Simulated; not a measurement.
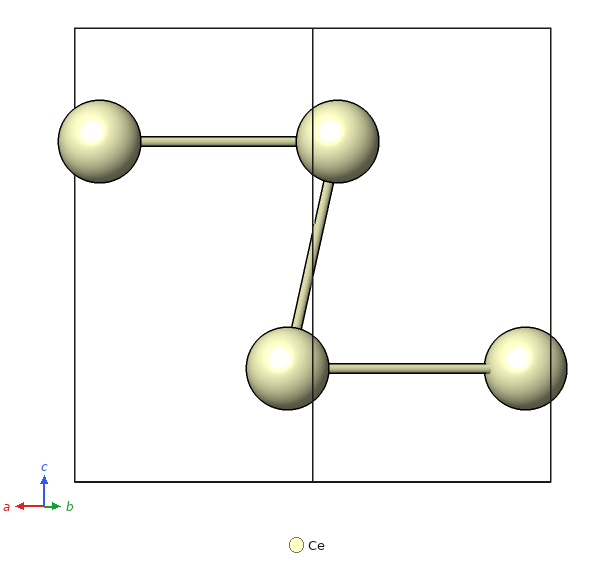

Ball-and-stick model, viewed along [110]. The edges of the conventional unit cell are marked.

The lattice constants are a = 3.09 Å, b = 6.01 Å, c = 5.25 Å, α = 90.00°, β = 90.00°, γ = 90.00°.

Contacts drawn as bonds: Ce–Ce up to 3.26 Å (cut-off distances).

The composition is Ce.

Which Bravais lattice does it have?

Base-centred orthorhombic.

What kind of network do the bonds form?

The contacts within bonding distance build Ce layers parallel to (010).

Origin: a structure as deposited in the Crystallography Open Database; unrelaxed. A calculation with the program used it as input.

Timing: the run behind this (2 atoms in its input) took 15 s (wall time) on one thread (processor not recorded). The program was a development build.
